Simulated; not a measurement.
Read the following structure.

```cif
data_structure
_symmetry_space_group_name_H-M 'P 63 m c'
_symmetry_Int_Tables_number 186
_cell_length_a 3.7872
_cell_length_b 3.7872
_cell_length_c 6.2601
_cell_angle_alpha 90.000
_cell_angle_beta 90.000
_cell_angle_gamma 120.000
_cell_volume 77.76
loop_
_atom_site_label
_atom_site_type_symbol
_atom_site_symmetry_multiplicity
_atom_site_Wyckoff_symbol
_atom_site_fract_x
_atom_site_fract_y
_atom_site_fract_z
_atom_site_occupancy
Si1 Si 2 b 0.66667 0.33333 0.87426 1
Ge1 Ge 2 b 0.66667 0.33333 0.50074 1
```

### Describe what this structure looks like.

The structure is one of SiGe. The structure has P6_3mc (No. 186) symmetry and a primitive hexagonal lattice. In terms of structure types, this is wurtzite. One cell contains 2 Si, 2 Ge, 4 atoms in all. The Si atoms are each bonded to four Ge in a tetrahedral arrangement at 2.33 to 2.34 Å. The neighbours of Ge are four Si in a tetrahedral arrangement at 2.33 to 2.34 Å. The bonds build a three-dimensional framework.

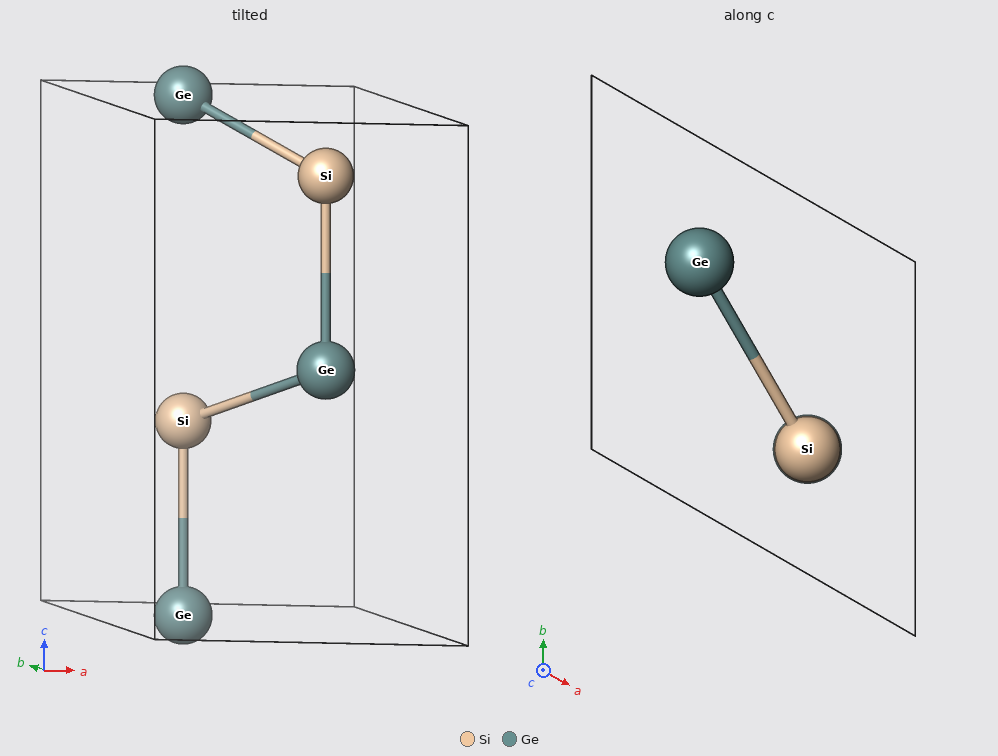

This ball-and-stick model is shown slightly off an axis and along the c axis. The conventional unit cell is outlined; an atom on or near a face, edge or corner is repeated at each equivalent position.

The cell started as a structure listed in the Materials Project. Later steps of the study changed the cell or its atoms. It was run through an electronic-structure code as a DFT input.

At this level of theory the cell isn't at rest (compressed, at 9 GPa), so its distances can differ from those at equilibrium, the more so the softer the solid.

The run behind this (4 atoms in its input, 2 SCF iterations) took 9.5 s of wall time on one thread of AMD EPYC 9R45 (Zen 5), with a peak memory of 0.59 GiB. Command: `dft run input.yaml --threads 1 --pin off --max-ram 2560MiB --backend cpu --events-out ev --progress --plain --runs-dir out`. The host was shared, so the time is rough. The program was a development build.
